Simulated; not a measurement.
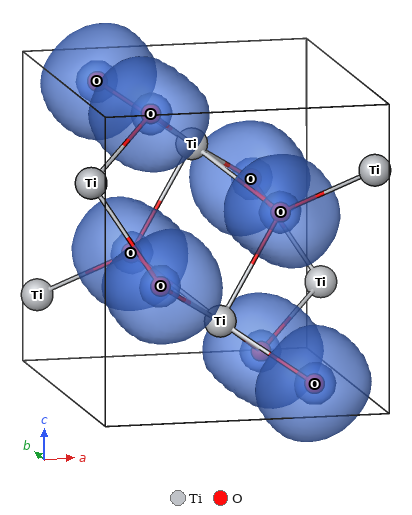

The picture shows: TiO2. Isosurface of the ELF at 0.65 (blue), seen at an oblique angle. Only the valence region is drawn (cores and ρ < 0.01 e/Å³ removed). Sticks mark near contacts.

Space group Pbcn; a cell that goes back to a database of computed crystals (as listed there, or changed since), not necessarily the ambient phase; computed pressure about 4 GPa in this cell; computed without spin polarisation.

These are results of DFT, PBE, plane-wave PAW, default files, scalar-relativistic, not measurements.

```
CELL_PARAMETERS angstrom
4.54535 0.00000 0.00000
0.00000 5.51962 0.00000
0.00000 0.00000 4.90920
ATOMIC_POSITIONS crystal
Ti 0.50000 0.67299 0.75000
Ti 0.00000 0.82701 0.25000
Ti 0.50000 0.32701 0.25000
Ti 0.00000 0.17299 0.75000
O 0.72855 0.61828 0.08135
O 0.22855 0.88172 0.91865
O 0.77145 0.88172 0.58135
O 0.27145 0.61828 0.41865
O 0.72855 0.38172 0.58135
O 0.22855 0.11828 0.41865
O 0.77145 0.11828 0.08135
O 0.27145 0.38172 0.91865
```

Describe the localisation domains.

At this value the surface marks out eight regions wrapped around O (the valence shell of each), counted in one cell of 12 atoms. Regions shared between cells count once.

Values along some short contacts:
Ti–O (1.88 Å): the ELF peaks at about 0.80 in the valence shell of O, 0.6 Å from its nucleus, and is about 0.25 at the midpoint; no shared electron pair shows on this line. Ti–O (1.95 Å): the ELF peaks at about 0.85 in the valence shell of O, 0.6 Å from its nucleus, and is about 0.20 at the midpoint: no localised pair shows between them.

Does the calculation make it a metal, or give it a gap?

It is gapped, with a Kohn–Sham gap of 2.6 eV on the k-point mesh (the band edges may lie off the mesh, which would make the gap smaller).

Timing: the run behind this (12 atoms in its input) took 58 s of wall time on one thread of Arm Neoverse N1, with a peak memory of 0.56 GiB. Launch command: `dft run input.yaml --threads 1 --pin off --max-ram 3072MiB --backend cpu --events-out ev --progress --plain --runs-dir out`. The host was shared with other jobs. The program was a development build.
